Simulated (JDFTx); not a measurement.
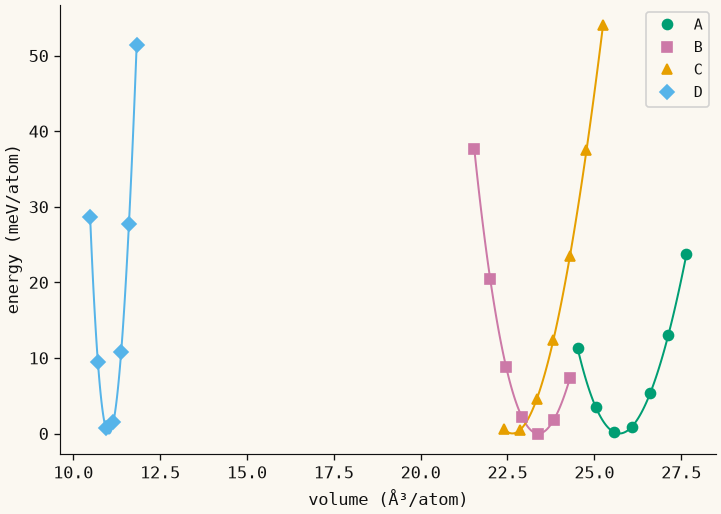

The plot gives the computed energy against volume, with one curve for each compound, for InAs, NbC, PbS and SnAs (all in space group Fm-3m (No. 225)). The labels are replaced by letters.

Calculation (JDFTx 1.7.0 (patched build)): plane-wave DFT, no spin polarisation; energies at scaled volumes of the given cell, shape and fractions fixed, counted from the fit's minimum, third-order Birch-Murnaghan fit. Level: PBEsol.

- occupations: Fermi–Dirac
- smearing width: 0.05 eV
- potentials: PseudoDojo SR PBEsol 0.4.1 standard

### Which letter stands for which compound?

A: PbS; B: SnAs; C: InAs; D: NbC.

Limits of the calculation: spin-orbit coupling left out, heavy elements (PbS).
